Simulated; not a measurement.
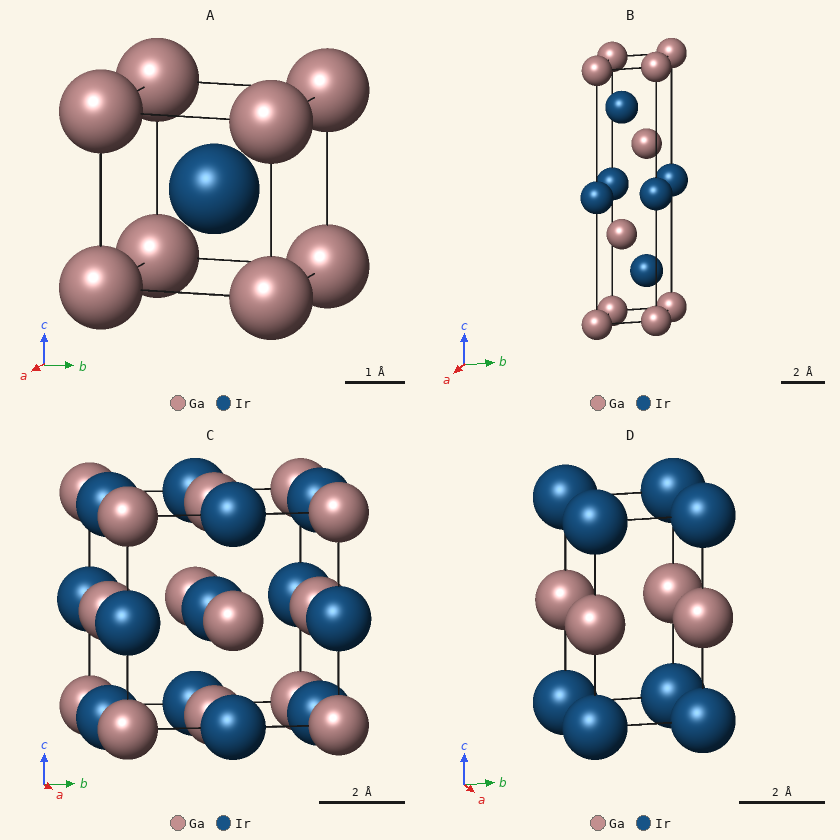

Four structures of GaIr, each relaxed to rest (conventional cells in solid outline, small ones repeated, each panel with its own scale). Method: DFT PBE, scalar-relativistic, plane waves, PAW, without spin polarisation.

> What are the structures shown?

A: caesium chloride (CsCl, B2) type, Pm-3m; B: 6 atoms a cell on a rhombohedral (trigonal R) lattice, R-3m; C: rock salt (NaCl type), Fm-3m; D: 2 atoms a cell on a primitive tetragonal lattice, P4/mmm.

> Which of these is lowest in energy, and how far above it do the others lie?

A, then B (+121 meV/atom), C (+549 meV/atom) and D (+841 meV/atom), energies at zero smearing.

> Collect the results in a table.

| panel | structure | E − E(lowest) (meV/atom) | volume (Å³/atom) | gap (eV) |
| --- | --- | --- | --- | --- |
| A | Pm-3m | 0 | 14.3 | metal |
| B | R-3m | 121 | 14.7 | metal |
| C | Fm-3m | 549 | 16.3 | metal |
| D | P4/mmm | 841 | 17.5 | metal |

Some of these may be structure types tried for this composition rather than known phases, and the most stable form need not be among them. Gaps are taken on the k-mesh, the band path or extra points of each run.

Wall time of the runs with 2 atoms in the input: PBE single point (2 runs), 0.31 to 92 s each on 1 to 8 threads; PBE cell relaxation (2 runs), 23 s to 3.9 min each on one thread. They ran on various Arm Neoverse and Intel Xeon processors. Each time covers all that its run computed. The hosts were shared with other jobs. The program was a development build.
